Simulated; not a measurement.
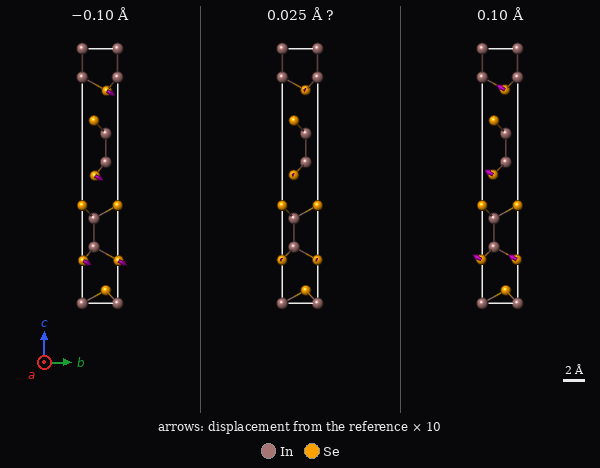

A scan of solid InSe (R3m): a Se atom (one in each cell of 4 atoms) is moved towards the nearest copy of atom 2 (In) at 2.638 Å, all else fixed. Style: ball-and-stick. Shown: the conventional cell (3 times the calculation's cell), along the a axis. Purple arrows: displacements from the reference. Lengths and directions refer to the drawn axes.

Computed with DFT PBEsol, scalar-relativistic, plane waves, PAW. (plane-wave cutoff 420 eV; k-point mesh 12 × 12 × 12; occupations gaussian; smearing width 0.03 eV; no spin polarisation). Energies (free energies at the smearing named) are counted from the cell as listed in its source, which wasn't relaxed.

| displacement (Å) | ΔE (meV/cell) |
| --- | --- |
| −0.1000 | 24.5 |
| −0.0750 | 14.2 |
| −0.0500 | 6.4 |
| −0.0250 | 1.6 |
| 0.0000 | 0.0 |
| 0.0250 | ? |
| 0.0500 | 7.9 |
| 0.0750 | 18.1 |
| 0.0875 | 25.0 |
| 0.1000 | 33.2 |

> One row is withheld. What is its energy?

A straight line between the two neighbours gives 4.0 meV/cell. A cubic through the four nearest rows (−0.0250, 0.0000, 0.0500, 0.0750) gives, with Lagrange weights, (−0.1667)(1.6) + (0.6667)(0.0) + (0.6667)(7.9) + (−0.1667)(18.1) = 2.0 meV/cell. The calculation gives 2.0 meV/cell, so the cubic is right to the digits shown and the straight line 2.0 meV/cell too high, as the curve bends upwards here.

The whole profile:

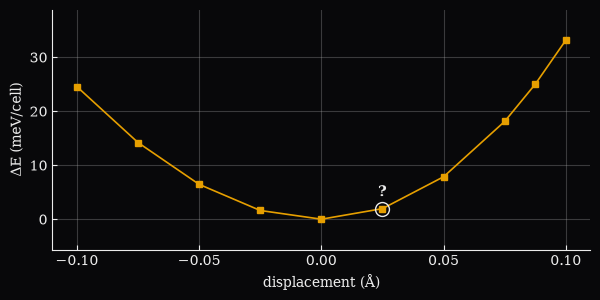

Limits of the set-up: without a dispersion correction the spacing of layers or molecules that only dispersion holds together is unreliable.

Timing: 9 of the runs behind this (PBEsol single point; inputs of 4 atoms) needed 20 to 21 s of wall time each (median 21 s), on 2 threads of AMD EPYC 9R45 (Zen 5). Launch command: `dft run input.yaml --threads 2 --pin off --max-ram 5120MiB --backend cpu --events-out ev --progress --plain --runs-dir out`. The hosts were shared, and the program was a development build.
